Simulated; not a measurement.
System: In$_{8}$Sb$_{8}$H$_{2}$CO$_{2}$ (slab).

Input file:

```
crystal:
  lattice:
    - [9.2586444637, 0.0, 0.0]
    - [-4.6293222319, 8.0182213102, 0.0]
    - [0.0, 0.0, 22.7247822179]
  atoms:
    - { symbol: Sb, position: [0.5, 0.0, 0.3520385772] }
    - { symbol: Sb, position: [0.5, 0.5, 0.3520385772] }
    - { symbol: Sb, position: [0.0, 0.0, 0.3520385772] }
    - { symbol: Sb, position: [0.0, 0.5, 0.3520385772] }
    - { symbol: In, position: [0.1666666667, 0.8333333333, 0.3936212174] }
    - { symbol: In, position: [0.1666666667, 0.3333333333, 0.3936212174] }
    - { symbol: In, position: [0.6666666667, 0.8333333333, 0.3936212174] }
    - { symbol: In, position: [0.6666666667, 0.3333333333, 0.3936212174] }
    - { symbol: Sb, position: [0.6611126148, 0.8320663581, 0.5248171096] }
    - { symbol: Sb, position: [0.6250037442, 0.3266978613, 0.5239088048] }
    - { symbol: Sb, position: [0.1911202473, 0.8755443518, 0.5248989206] }
    - { symbol: Sb, position: [0.1643953371, 0.3083127151, 0.5220827204] }
    - { symbol: In, position: [0.3097496026, 0.6509168388, 0.5426238565] }
    - { symbol: In, position: [0.3250180622, 0.1817832173, 0.6036275531] }
    - { symbol: In, position: [0.8470041659, 0.6685075636, 0.5421101598] }
    - { symbol: In, position: [0.8227163425, 0.1801706312, 0.5412485011] }
    - { symbol: O, position: [0.4587491423, 0.9174450498, 0.6735852777] }
    - { symbol: C, position: [0.4089053736, 0.760118208, 0.687528147] }
    - { symbol: O, position: [0.3318757295, 0.6382951075, 0.6559505593] }
    - { symbol: H, position: [0.4195052754, 0.9220340387, 0.6333477254] }
    - { symbol: H, position: [0.446688613, 0.7515885134, 0.7329067146] }
basis:
  ecutwfc: 420
kpoints:
  mp_grid: { grid: [3, 3, 1] }
hamiltonian:
  xc: pbe
  dispersion: d3bj
scf:
  occupations: { method: gaussian, width: 0.1 }
output:
  forces: true
  eigenvalues: true
  write_density: true
  volumetric_format: npy
efield:
  axis: 3
  dipole_correction: true
  ramp_width: 0.04
```

Launched as:

```sh
dft run input.yaml --threads 4 --pin off --max-ram 10240MiB --backend cpu --events-out ev --progress --plain --runs-dir out
```

Computed with DFT PBE+D3(BJ), scalar-relativistic, plane waves, PAW.

What will maps of the valence pseudo-density show?

In–O (2.59 Å): the density is about 0.2 e/Å³ at the midpoint.
In–Sb (2.80 Å): ρ is about 0.37 e/Å³ halfway.

Does the calculation make it a metal, or give it a gap?

It has no gap at the Fermi level in this calculation.

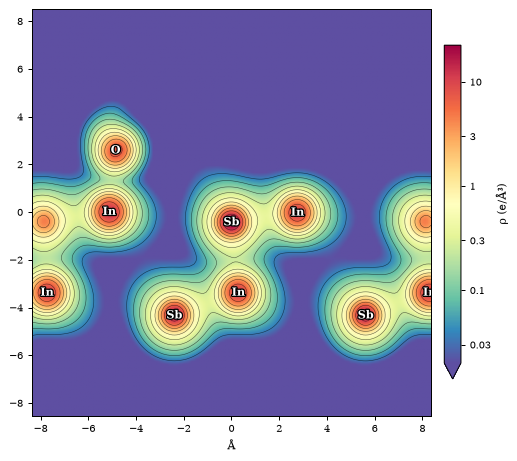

Computed valence pseudo-density on the (110) plane of the calculation cell, a cut from vacuum to vacuum. Atoms just off the plane (Sb, 0.5 Å away) can leave unmarked features too.

In a PAW calculation such maps are meaningful between the atoms, not at the nuclei.

The PBE+D3(BJ) single point behind this (21 atoms in its input) took 50 s (wall time) on 4 threads of Intel Xeon Platinum 8259CL (Skylake/Cascade Lake), with a peak memory of 4.4 GiB. The host was shared with other jobs. The program was a development build.
